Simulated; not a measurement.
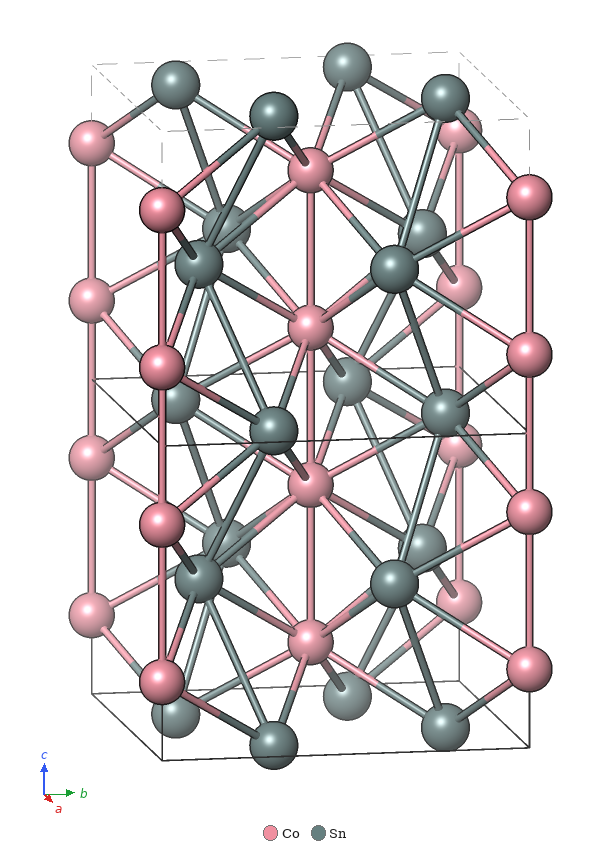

The crystal in a ball-and-stick representation, seen slightly off an axis. A 1×1×2 array of cells is drawn; the conventional unit cell has the solid edges. Cell: a = 5.815 Å, b = 5.815 Å, c = 4.974 Å, α = 90.00°, β = 90.00°, γ = 90.00°.

What is this?

- The structure is one of CoSn2.
- The atoms follow space group I4/mcm (No. 140); the Bravais lattice is body-centred tetragonal.
- With Z = 4, the cell contains 4 Co, 8 Sn.
- Counting atoms within bonding range gives coordination numbers of Co 10 and Sn 7.

The model was built from a structure as deposited in the Crystallography Open Database. It was relaxed with DFT PBEsol, scalar-relativistic, plane waves, PAW under a constraint or pressure on the cell, so some stress remains.

At this level of theory the run's own cell isn't at rest (compressed, at 50 GPa), so its distances can differ from those at equilibrium, the more so the softer the solid.

Timing: the run behind this (6 atoms in its input) needed 5 min of wall time on one thread of AMD EPYC 7R43 (Zen 3), with a peak memory of 0.67 GiB. The host was shared, and the program was a development build.
